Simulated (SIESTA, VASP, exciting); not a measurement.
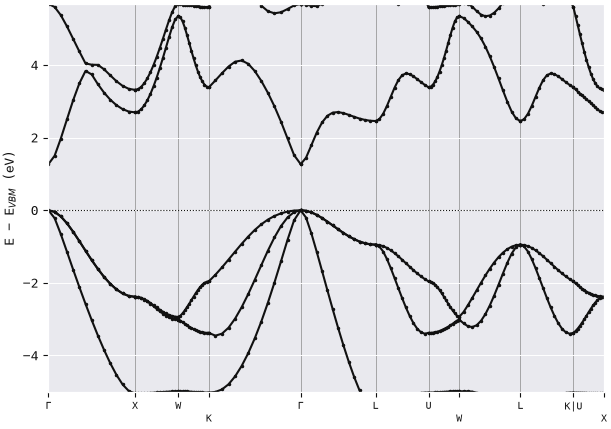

Band structure. Energies are counted from the top of the valence band.

Q: Which system does the plot belong to?
A. rocksalt PbS, space group Fm-3m (No. 225), 2 atoms in the primitive cell (cubic a = 5.931 Å); LDA
B. fluorite-type HfO2, space group Fm-3m (No. 225), 3 atoms in the primitive cell (cubic a = 5.115 Å); PBE
C. zincblende ZnSe, space group F-43m (No. 216), 2 atoms in the primitive cell (cubic a = 5.576 Å); LDA

A: C. A semiconductor. The gap along this path is 1.27 eV and direct: both edges lie at Γ. Three bands meet at the valence-band top at Γ: it is triply degenerate (spin aside). The top valence band spans 2.9 eV and the lowest conduction band 4.1 eV. A face-centred cubic lattice: the path Γ–X–W–K–Γ–L–U–W–L–K|U–X runs through the special points of its Brillouin zone.

Level of theory: LDA, VASP PAW LDA potentials, release 64 (Zn, Se), no spin polarisation, no spin-orbit coupling, 8×8×8 k mesh, 520 eV cutoff, Gaussian smearing of 0.02 eV; code VASP 6.6.1.

Spin-orbit coupling is left out, which matters for Se. LDA, GGA and most meta-GGA functionals understate gaps.
